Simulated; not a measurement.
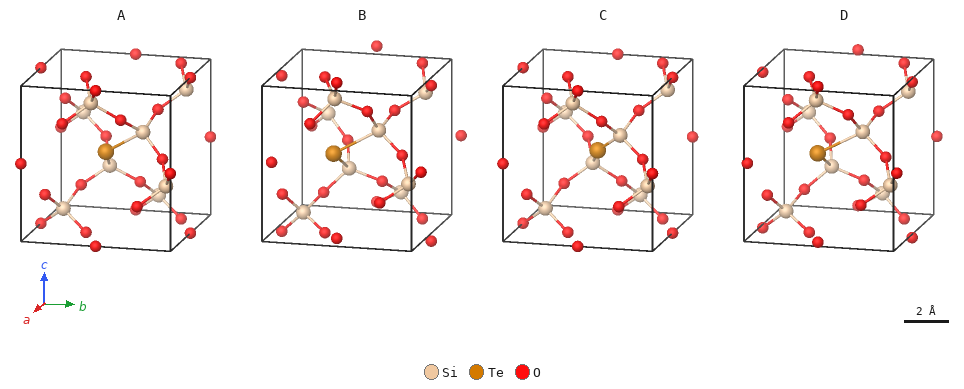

4 geometries from one relaxation of a defect cell of composition Si$_{8}$TeO$_{15}$, in shuffled order. Style: ball-and-stick. Shown: the cell of the calculation (origin shifted), slightly off an axis.

The calculation used DFT PBE, scalar-relativistic, plane waves, PAW. (plane-wave cutoff 420 eV; k-point mesh 2 × 2 × 2; occupations gaussian; smearing width 0.02 eV; mesh shifted by (0.5, 0.5, 0.5); no spin polarisation; atoms relaxed in a fixed cell; force threshold 0.03 eV/Å; at most 40 steps)

Put them in the order of the run, from the start to the converged end.

C, A, D, B. They are steps 0, 3, 6, 11, at +26.307 eV per cell of the calculation, +2.961 eV per cell of the calculation, +0.146 eV per cell of the calculation relative to the last. The atom that moves furthest is the Te atom (1.23 Å along [1 −1 0]). By element the largest moves are Te 1.23 Å, O 0.62 Å, Si 0.31 Å. The lattice vectors keep their values. Some distances before and after: O–Te 2.643 → 3.473 Å, Si–Te 1.626 → 2.428 Å, O–Te 2.680 → 3.330 Å, O–Te 2.643 → 3.162 Å. Bond angles that change, for instance: Si–Te–Si 146.8° → 96.8°, Si–O–Si 146.8° → 172.3°, Si–O–Si 146.8° → 171.2°. The energy falls by 26.307 eV per cell of the calculation in 11 geometry steps. Largest force component: 39 eV/Å at the start, 0.0084 eV/Å at the end. The run took 36 s on 8 threads of Arm Neoverse V1 (shared host), peak memory 0.84 GiB.

Limits of the set-up: the periodic images lie only 7.1 Å apart, so the values are limited by the cell's size.
